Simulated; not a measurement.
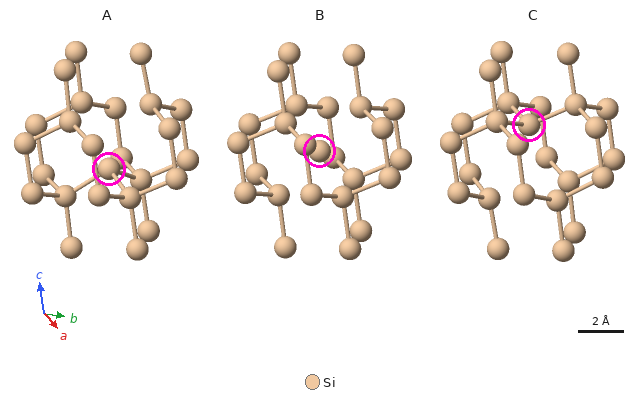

3 geometries from a converged minimum-energy path of a defect cell of composition Si (cell charge +2) (31 atoms in the cell), shuffled. A ball-and-stick model of the atoms within 4.8 Å of the middle of the path, seen from a free direction. The moving atom is ringed, with any periodic copies. Bonds to atoms that aren't drawn are left out.

Level of theory: DFT PBEsol, scalar-relativistic, plane waves, PAW. Settings: plane-wave cutoff 420 eV; k-point mesh 2 × 2 × 2; Gaussian smearing 0.02 eV; 5 movable images; climbing image.

> One of them is the converged climbing image. Which?

B. In order along the path, whose images run from 0 to 6: C (image 0, 0.00 eV), B (image 3, +0.66 eV), A (image 5, +0.07 eV). A Si atom travels furthest, 2.45 Å from end to end, along −c, on a straight line. At the highest image its nearest neighbour (Si) is 2.81 Å away, against 2.35 Å at the start, and the surrounding atoms stand up to 0.17 Å off the mean of their end positions. Breaking: 3 Si–Si (2.35 → 3.92 Å). Forming: 3 Si–Si (3.92 → 2.35 Å).

Limits of the set-up: the cell is charged, on a uniform background, and energies carry no finite-size correction.

Cost: 3.1 min on 8 threads of Intel(R) Xeon(R) Processor @ 2.50GHz (Skylake/Cascade Lake), on a shared host, peak memory 3.6 GiB.
